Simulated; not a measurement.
## Geometry relaxation of TiAl₂ (part 2 of 2)

Continued. System: TiAl₂ (6 atoms in the cell). Method: DFT PBE, scalar-relativistic, plane waves, PAW, no spin polarisation; cutoff 420 eV, 10×10×10 k-mesh, Gaussian smearing of 0.1 eV. The structure derives from an entry of the Crystallography Open Database. It belongs to a series of runs on one base structure; here: volume × 0.91, shape and atoms relaxed.

```
basis re-selected at this cell: Δ(F+E_penalty+E_count) = -1.517e-6 eV, ΔP = +0.000 GPa vs the last step (what re-selecting the basis moved, of the pressure what is left beyond the Pulay correction that the steps carried, after the strain that the cell walked since its last selection, with what the two solves' SCF thresholds leave and, on support functions, any second-order correction that the steps lacked; it is no measure of the basis error at this ecutwfc). This SCF's stress stands 3.39e-3 GPa from its target on what of the cell is left free (relax.cell.stress_tol is 1.00e-1 GPa) and its largest allowed force component is 1.47e-3 eV/Å (relax.f_tol is 1.00e-2 eV/Å): within both
SCF converged after 8 iterations
Free energy (F): -7151.606996 eV
Harris-Foulkes:  -7151.606996 eV  (|F-HF|=9.09e-13)
Internal energy: -7151.594176 eV  (E = F + TS)
E sigma→0 (E₀):  -7151.600586 eV
Entropy (-TS):   -0.012820 eV (-2.137 meV/atom)
Fermi energy:    11.445302 eV
--- Per-component energies (eV) ---
  E_band       = -278.510510
  E_kinetic    = 651.363417
  E_local      = -2256.266469  (includes V_loc(G=0)·N_el)
  E_nonlocal   = 61.198575
  E_hartree    = 996.812206
  E_xc         = -360.163859
  E_vxc        = -368.011445  (∫ρ·V_xc dr)
  E_paw        = -3967.966705  (= ΣΔE_a)
  E_vpaw       = -360.419237  (= ΣTr[D̂ρ^β])
  E_aug_tail   = 0.000234  (compensation charges beyond the density's cutoff)
  E_ewald      = -2276.571574
  E_smearing   = -0.012820  (= −TS)
  E_closure    = 0.000000  (closes the sum)
  Σ components = -7151.606996   (vs F -7151.606996, Δ=0.00e0)
--- Forces (eV/Å), atoms counted from 1 ---
  atom   1  Ti    -0.00000000    -0.00147018    -0.00000000
  atom   2  Ti     0.00000000     0.00147018     0.00000000
  atom   3  Al     0.00000000     0.00000000    -0.00000000
  atom   4  Al     0.00000000     0.00131776     0.00000000
  atom   5  Al    -0.00000000    -0.00131776    -0.00000000
  atom   6  Al    -0.00000000     0.00000000     0.00000000
  max |Σ_I F_I| component: 4.34e-30 eV/Å
--- Stress (GPa, compression-positive) ---
       12.384044      -0.000000       0.000000
       -0.000000      12.378718      -0.000000
        0.000000      -0.000000      12.383568
  P = ⅓ Tr σ = 12.3821 GPa (123.821 kbar)
--- Band table (eV; the first three rows and the last of 186) ---
  k-point 0: bands = ["-45.0190", "-44.9768", "-21.4092", "-21.3879", "-21.3642", "-21.3542", "-21.2254", "-21.1763", "0.9405", "5.2125", "5.2237", "9.1063", "9.4857", "9.5613", "9.7442", "10.7512", "10.8934", "10.8951", "11.8222", "12.0320", "12.3670", "12.5192", "12.5717", "14.6376"]
  k-point 1: bands = ["-45.0188", "-44.9767", "-21.4120", "-21.3876", "-21.3664", "-21.3540", "-21.2253", "-21.1761", "1.0428", "5.2598", "5.3181", "8.2303", "9.5463", "9.7780", "9.7924", "10.7323", "10.7808", "11.2427", "11.5280", "11.9151", "12.3975", "12.6226", "12.9231", "14.7802"]
  k-point 2: bands = ["-45.0185", "-44.9765", "-21.4193", "-21.3867", "-21.3721", "-21.3535", "-21.2249", "-21.1757", "1.3456", "5.3821", "5.5952", "7.0259", "9.4026", "9.6412", "9.9318", "10.4424", "10.8825", "11.4045", "11.7633", "11.7958", "12.1022", "12.7241", "13.8179", "14.5756"]
  k-point 185: bands = ["-45.0166", "-44.9770", "-21.4353", "-21.3902", "-21.3625", "-21.3539", "-21.2222", "-21.1972", "3.4676", "4.2581", "4.4870", "6.4046", "9.1086", "9.1597", "9.3286", "10.5330", "11.5075", "12.4540", "12.5234", "12.9551", "13.1111", "13.2087", "13.3375", "13.9769"]
--- Relaxed structure (3 steps of the walk, 3 accepted, 1 SCFs on fresh bases) ---
  F+E_penalty+E_count = -7151.60699588 eV   max|allowed force component| = 1.470e-3 eV/Å   (the final SCF, on the basis selected at the relaxed cell)
  cell:  # Å, volume = 87.1411 Å³
    - [1.906198822390531, -5.891256925443221, 0.0]
    - [1.906198822390531, 5.891256925443221, 0.0]
    - [0.0, 0.0, 3.879866558473921]
  atoms:
    - { symbol: Ti, position: [0.6566918453892049, 0.3433081546107951, 0.0] }
    - { symbol: Ti, position: [0.3433081546107951, 0.6566918453892049, 0.0] }
    - { symbol: Al, position: [-1.0738107780908318e-20, 1.0738107780908318e-20, 0.0] }
    - { symbol: Al, position: [0.8281676302511267, 0.17183236974887317, 0.5000000000000001] }
    - { symbol: Al, position: [0.17183236974887317, 0.8281676302511267, 0.5000000000000001] }
    - { symbol: Al, position: [0.5, 0.5, 0.5000000000000001] }
```

Trajectory as extended XYZ (Å, eV, eV/Å), 4 frames, from step=1 to step=4:
```
6
Lattice="1.9059 -5.8898 0.0000 1.9059 5.8898 0.0000 0.0000 0.0000 3.8815" Properties=species:S:1:pos:R:3:forces:R:3 step=1 energy=-7151.60675 pressure_GPa=12.41
Ti    1.9059   -1.8434    0.0000    0.0000  -0.0297   0.0000
Ti    1.9059    1.8434    0.0000    0.0000   0.0297   0.0000
Al    0.0000    0.0000    0.0000    0.0000   0.0000   0.0000
Al    1.9059   -3.8616    1.9407    0.0000  -0.0393   0.0000
Al    1.9059    3.8616    1.9407    0.0000   0.0393   0.0000
Al    1.9059    0.0000    1.9407    0.0000   0.0000   0.0000
6
Lattice="1.9064 -5.8907 0.0000 1.9064 5.8907 0.0000 0.0000 0.0000 3.8798" Properties=species:S:1:pos:R:3:forces:R:3 step=2 energy=-7151.60698 pressure_GPa=12.38
Ti    1.9064   -1.8469    0.0000    0.0000   0.0125   0.0000
Ti    1.9064    1.8469    0.0000    0.0000  -0.0125   0.0000
Al    0.0000    0.0000    0.0000    0.0000   0.0000   0.0000
Al    1.9064   -3.8657    1.9399    0.0000  -0.0072   0.0000
Al    1.9064    3.8657    1.9399    0.0000   0.0072   0.0000
Al    1.9064    0.0000    1.9399    0.0000   0.0000   0.0000
6
Lattice="1.9062 -5.8913 0.0000 1.9062 5.8913 0.0000 0.0000 0.0000 3.8799" Properties=species:S:1:pos:R:3:forces:R:3 step=3 energy=-7151.60699 pressure_GPa=12.38
Ti    1.9062   -1.8462    0.0000    0.0000  -0.0015   0.0000
Ti    1.9062    1.8462    0.0000    0.0000   0.0015   0.0000
Al    0.0000    0.0000    0.0000    0.0000   0.0000   0.0000
Al    1.9062   -3.8666    1.9399    0.0000   0.0013   0.0000
Al    1.9062    3.8666    1.9399    0.0000  -0.0013   0.0000
Al    1.9062    0.0000    1.9399    0.0000   0.0000   0.0000
6
Lattice="1.9062 -5.8913 0.0000 1.9062 5.8913 0.0000 0.0000 0.0000 3.8799" Properties=species:S:1:pos:R:3:forces:R:3 step=4 energy=-7151.60700 pressure_GPa=12.38
Ti    1.9062   -1.8462    0.0000    0.0000  -0.0015   0.0000
Ti    1.9062    1.8462    0.0000    0.0000   0.0015   0.0000
Al    0.0000    0.0000    0.0000    0.0000   0.0000   0.0000
Al    1.9062   -3.8666    1.9399    0.0000   0.0013   0.0000
Al    1.9062    3.8666    1.9399    0.0000  -0.0013   0.0000
Al    1.9062    0.0000    1.9399    0.0000   0.0000   0.0000
```

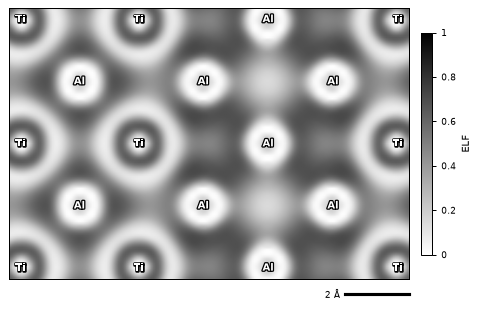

Figure 1. Electron localisation function on the (100) plane of the conventional cell. Atoms in the plane: Ti and Al. Ti–Al (2.68 Å): the ELF is about 0.30 at the midpoint; no localised pair between them. Al–Al (2.80 Å): the ELF peaks at about 0.65 between the atoms. Ti–Al (2.80 Å): the ELF is about 0.35 at the midpoint, which marks nearly free electrons, as in a simple metal. The strong features right at Ti lie inside the PAW spheres (semicore, d or f shells) and say nothing about bonding. In a PAW calculation such maps are meaningful between the atoms, not at the nuclei.

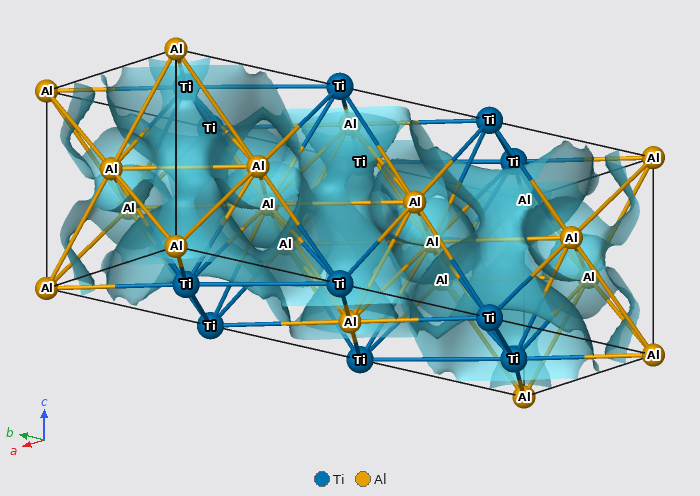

Figure 2. Isosurface of the electron localisation function at 0.5 (cyan), seen at an oblique angle. Only the valence region is drawn (cores and ρ < 0.01 e/Å³ removed). Sticks mark near contacts. The outline is the cell set on symmetry axes. The ELF exceeds this value in one network that runs through the whole crystal, counted in one cell of 12 atoms. Profiles from the grid: Al–Al (2.65 Å): the ELF peaks at about 0.70 between the atoms. Ti–Al (2.65 Å): the ELF is about 0.35 at the midpoint, as expected for nearly free electrons, as in a simple metal.

The run was set up as follows.

Input file:
```yaml
crystal:
  lattice:
    - [1.9058775084, -5.8897831926, 0.0]
    - [1.9058775084, 5.8897831926, 0.0]
    - [0.0, 0.0, 3.8814916476]
  atoms:
    - { symbol: Ti, position: [0.6564892695, 0.3435107305, 0.0] }
    - { symbol: Ti, position: [0.3435107305, 0.6564892695, 0.0] }
    - { symbol: Al, position: [0.0, 0.0, 0.0] }
    - { symbol: Al, position: [0.8278209122, 0.1721790878, 0.5] }
    - { symbol: Al, position: [0.1721790878, 0.8278209122, 0.5] }
    - { symbol: Al, position: [0.5, 0.5, 0.5] }
basis:
  ecutwfc: 420
kpoints:
  mp_grid: { grid: [10, 10, 10] }
hamiltonian:
  xc: pbe
scf:
  occupations: { method: gaussian, width: 0.1 }
output:
  forces: true
  stress: true
  eigenvalues: true
  write_density: true
  write_potential: true
  elf: true
  volumetric_format: npy
relax:
  adjacent_minimum: "off"
  f_tol: 0.01
  max_steps: 30
  cell: { stress_tol: 0.1, fix: [volume] }
```

Launch command:
```bash
dft run input.yaml --threads 1 --pin off --max-ram 2560MiB --backend cpu --events-out ev --progress --plain --runs-dir out
```

Results in brief:

```tsv
quantity	value
outcome	converged
space group (tolerance 0.01 Å)	Cmmm (65)
electrons treated	36
free energy	−7151.6070 eV
Fermi energy	11.445 eV
gap on the k-point mesh	none (metallic)
pressure	12.38 GPa
final volume	87.14 Å³
largest force (length of the vector) at the end	0.001 eV/Å
final cell	a = 6.192 Å, b = 6.192 Å, c = 3.880 Å, α = 90.00°, β = 90.00°, γ = 144.14°
hardware	1 thread of Intel Xeon @ 2.50GHz (Skylake/Cascade Lake), 32 GiB of memory available, shared host
wall time	1.7 min
peak memory	0.65 GiB
```

Remarks:

The cell is under a pressure of 12.4 GPa at this level, so it is not at its volume of zero pressure.
